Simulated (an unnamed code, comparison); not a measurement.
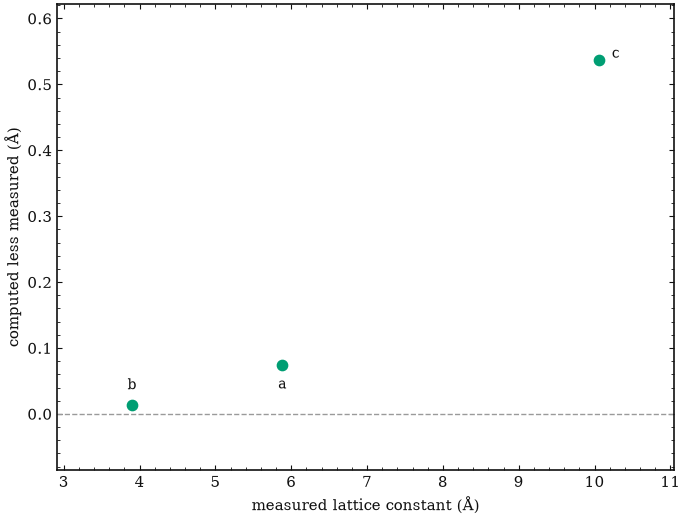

The picture above shows the comparison of calculated and measured values of the lattice constant for HfTe₃ (monoclinic ZrSe3-type), space group P2_1/m (No. 11). The deviations are plotted against the measured values.

Calculation (unnamed code): density functional and related methods for the ideal system with static nuclei, beside a published experiment.

```csv
setting,value
method,PBE
wave cutoff,420 eV
k mesh,6x10x4
```

The measurement: powder XRD, Rietveld; powder.

**How well does the calculation follow the measurement?**

The mean deviation, computed less measured, is 0.21 Å and the mean absolute deviation 0.21 Å; every computed value is too high.

**Which value is missed most?**

The largest miss is that of c: 10.60 computed against 10.06 Å measured.

Caveats: about the measurement of a: measurement temperature not stated, presumably room temperature; same axis in the same setting; measured at room temperature, computed static; about the measurement of b: measurement temperature not stated, presumably room temperature; same axis along the chains; measured at room temperature, computed static; about the measurement of c: measurement temperature not stated, presumably room temperature; same layer-stacking axis in the same setting; measured at room temperature, computed static.

Notes kept with the whole set of runs made for this paper; some concern runs or levels that aren't shown here:
- The PBE+D3(BJ) cell is sensitive to the k mesh: b moves from 3.747 to 3.832 Å between the 4×6×2 mesh of the earlier, looser relaxation and the final 6×10×4 mesh; a still denser mesh was not tried.
- Cells, moduli and phonons were computed without spin-orbit coupling.

Run times: 7 of the runs behind this (unnamed code; inputs of 8 atoms) took 7.2 s to 5.9 min of wall time each (median 3.2 min), on 4 threads of Intel Xeon Platinum 8488C (Sapphire Rapids). Of these: PBE+D3(BJ) single point, 7.2 s; PBE+D3(BJ) cell relaxation (2 runs), 88 s to 4 min each; PBE cell relaxation, 5.9 min. The times give a sense of scale, and aren't a controlled comparison. The hosts were shared, so the times are rough. The unnamed code was a development build.
